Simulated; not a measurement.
Cell and atoms:

```
Zn O
1.0
     4.55341    0.00000    0.00000
     0.00000    4.55341    0.00000
     0.00000    0.00000    4.55341
Zn O
4 4
Cartesian
  0.0000 0.0000 0.0000
  0.0000 2.2767 2.2767
  2.2767 0.0000 2.2767
  2.2767 2.2767 0.0000
  1.1384 1.1384 3.4151
  1.1384 3.4151 1.1384
  3.4151 1.1384 1.1384
  3.4151 3.4151 3.4151
```

### Work out the structure from the coordinates.

The formula is ZnO. The structure has F-43m (No. 216) symmetry and a face-centred cubic lattice. Among the common structure types it is zinc blende (sphalerite type). Counting shared atoms by their share gives 4 Zn, 4 O, or 8 atoms. Each Zn has four O in a tetrahedral arrangement at 1.97 Å. The coordination shell of O holds four Zn in a tetrahedral arrangement at 1.97 Å. The bonds build a three-dimensional framework.

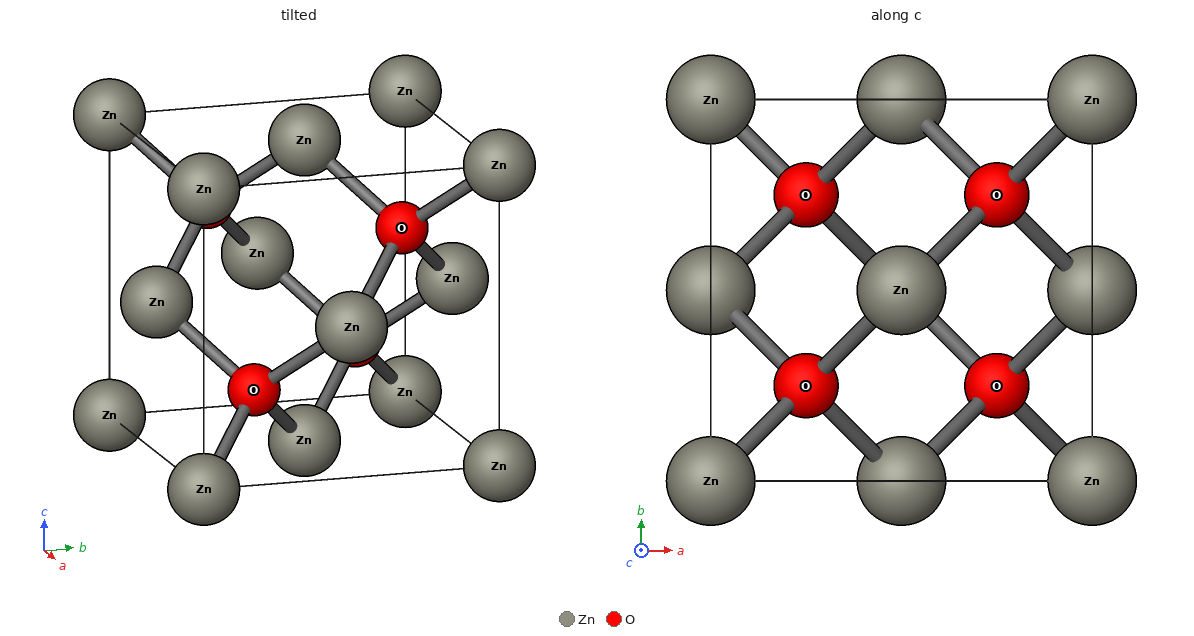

Drawn in the ball-and-stick manner and seen slightly off an axis and along the c axis. Atoms at the boundary of the conventional unit cell (the box) are drawn once for each face, edge or corner they touch.

Provenance: a structure listed in the Materials Project, with elements exchanged, so it need not be a known form of the compound. Earlier steps of the study may have refined or changed the cell and positions. It went into a calculation with the program.

Time and hardware: the run behind this (2 atoms in its input, 2 SCF iterations) took 11 s of wall time on one thread of Intel Xeon at 2.5 GHz (Skylake/Cascade Lake), with a peak memory of 0.38 GiB. Command: `dft run input.yaml --threads 1 --pin off --max-ram 2560MiB --backend cpu --events-out ev --progress --plain --runs-dir out`. The host was shared, so the time is rough. The program was a development build.
